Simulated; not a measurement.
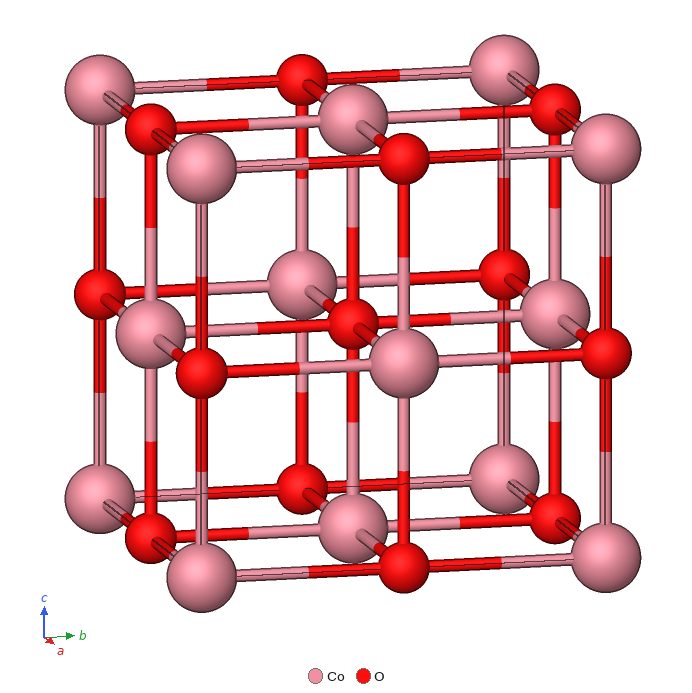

Crystal structure, ball-and-stick style, seen slightly off an axis. The conventional unit cell is outlined; an atom on or near a face, edge or corner is repeated at each equivalent position.

The box has a = 4.248 Å, b = 4.248 Å, c = 4.248 Å, α = 90.00°, β = 90.00°, γ = 90.00°.

Question: Which compound is drawn?

Answer: CoO. The cell holds 4 Co, 4 O, counting shared atoms by their share.

Question: Give the crystal system and centring.

Answer: Face-centred cubic.

Question: What space-group symmetry does the structure have?

Answer: Fm-3m (No. 225), with Co on 4a and O on 4b.

Question: To which structure type does it belong?

Answer: Rock salt (NaCl type).

Question: Give the coordination environment of O.

Answer: Six Co in an octahedral arrangement at about 2.1 Å.

Question: Is the bonded network molecular, chain-like, layered or three-dimensional?

Answer: The bonds build a three-dimensional framework.

The initial geometry was a structure based on an entry of the Crystallography Open Database. Earlier steps of the study may have refined or changed the cell and positions. The program was used for an electronic-structure calculation on it.

A run of the PBE single point behind this (6 atoms in its input) needed 58 s of wall time on 2 threads of Arm Neoverse V1, with a peak memory of 0.77 GiB. The command was `dft run input.yaml --threads 2 --pin off --max-ram 5120MiB --backend cpu --events-out ev --progress --plain --runs-dir out`. The host was shared, and the program was a development build.
